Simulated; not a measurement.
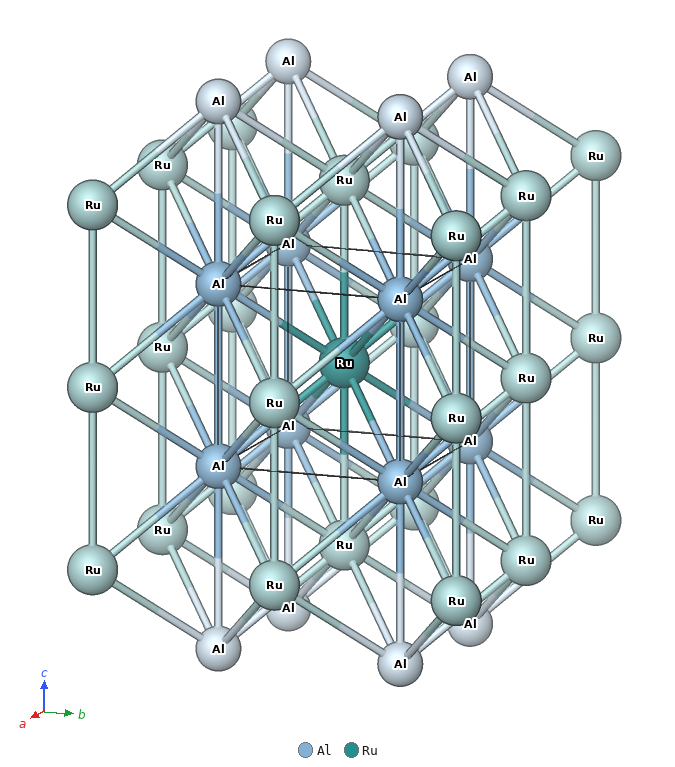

The crystal in a ball-and-stick representation, seen slightly off an axis. Atoms at the boundary of the conventional unit cell (the box) are drawn once for each face, edge or corner they touch. Neighbours across the faces are drawn wherever a bond reaches them, in fainter colours.

AlRu, space group P4/mmm (No. 123), a = 2.99 Å, b = 2.99 Å, c = 2.87 Å, α = 90.00°, β = 90.00°, γ = 90.00°.

Calculation details: DFT PBE, scalar-relativistic, plane waves, PAW; a 420 eV plane-wave basis, k-points about 0.14 Å⁻¹ apart, Gaussian smearing of 0.15 eV, no spin polarisation.

Does it come out as a metal, or with a gap?

A metal: bands cross the Fermi level.

Which way would the volume go on relaxing?

The computed pressure is 12.4 GPa (compressed: it would expand). The stress isn't hydrostatic: its largest component is 18.0 GPa in size.

The initial geometry was a structure as deposited in the Crystallography Open Database. The cell was then strained or its atoms displaced on purpose. It went into a calculation with the program.

At this level of theory the run's own cell isn't at rest (compressed, at 12 GPa), so its distances can differ from those at equilibrium, the more so the softer the solid.

Cost: the PBE single point behind this (2 atoms in its input) took 4.3 s (wall time) on one thread of Intel Xeon Platinum 8488C (Sapphire Rapids), with a peak memory of 0.46 GiB. Launch command: `dft run input.yaml --threads 1 --pin off --max-ram 2560MiB --backend cpu --events-out ev --progress --plain --runs-dir out`. The host was shared, and the program was a development build.
